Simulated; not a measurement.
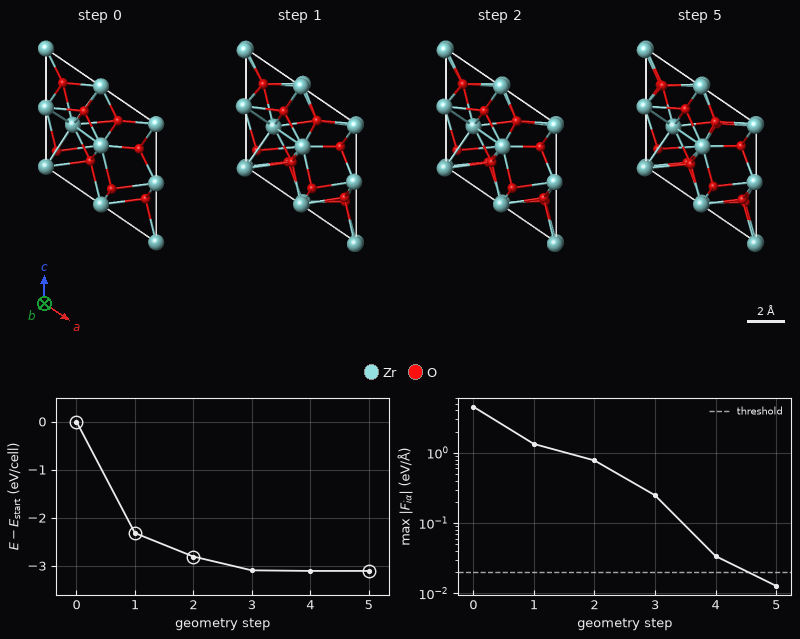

Frames of a relaxation of a defect cell of composition Zr$_{9}$O$_{16}$, marked on the history of the run. A ball-and-stick model of the cell of the calculation, seen along the b axis.

Case: Zr interstitial, charge +0, atoms relaxed.

Computed with DFT PBE, scalar-relativistic, plane waves, PAW. Settings: plane-wave cutoff 420 eV; k-point mesh 2 × 2 × 2; occupations gaussian; smearing width 0.02 eV; no spin polarisation; atoms relaxed in a fixed cell; force threshold 0.02 eV/Å; at most 60 steps.

**What happens along the run?**

The largest moves, 0.20 Å, are those of O atoms. By element the largest moves are O 0.20 Å, Zr 0.14 Å. The lattice vectors keep their values. Near-neighbour distances that change, for instance: O–Zr 2.007 → 2.243 Å, Zr–Zr 2.468 → 2.701 Å, O–Zr 2.510 → 2.285 Å, O–Zr 2.038 → 2.243 Å. Bond angles that change, for instance: Zr–O–Zr 121.3° → 109.4°, Zr–O–Zr 60.9° → 69.9°, Zr–O–Zr 121.3° → 112.4°. After 5 geometry steps the energy has fallen by 3.106 eV per cell of the calculation. The largest force component goes from 4.5 to 0.013 eV/Å. From step 0 to 1: a Zr atom moves most (0.19 Å), energy −2.317 eV per cell of the calculation. From step 1 to 2: an O atom moves most (0.06 Å), energy −0.489 eV per cell of the calculation. From step 2 to 5: O atoms move most (0.13 Å), energy −0.299 eV per cell of the calculation.

```json
{"step": "0", "E − E(0), meV/atom": "0.00", "largest force component, eV/Å": "4.5234"}
{"step": "1", "E − E(0), meV/atom": "-92.68", "largest force component, eV/Å": "1.3359"}
{"step": "2", "E − E(0), meV/atom": "-112.25", "largest force component, eV/Å": "0.7789"}
{"step": "3", "E − E(0), meV/atom": "-123.72", "largest force component, eV/Å": "0.2489"}
{"step": "4", "E − E(0), meV/atom": "-124.21", "largest force component, eV/Å": "0.0340"}
{"step": "5", "E − E(0), meV/atom": "-124.22", "largest force component, eV/Å": "0.0128"}
```

Limits of the set-up: the periodic images lie only 7.2 Å apart, so the values are limited by the cell's size.

The PBE relaxation behind this (25 atoms in its input) took 42 s of wall time on 4 threads of virtual AMD Turin (Zen 5), with a peak memory of 1.2 GiB. The command was `dft run input.yaml --threads 4 --pin off --max-ram 10240MiB --backend cpu --events-out ev --progress --plain --runs-dir out`. The host was shared with other jobs. The program was a development build.
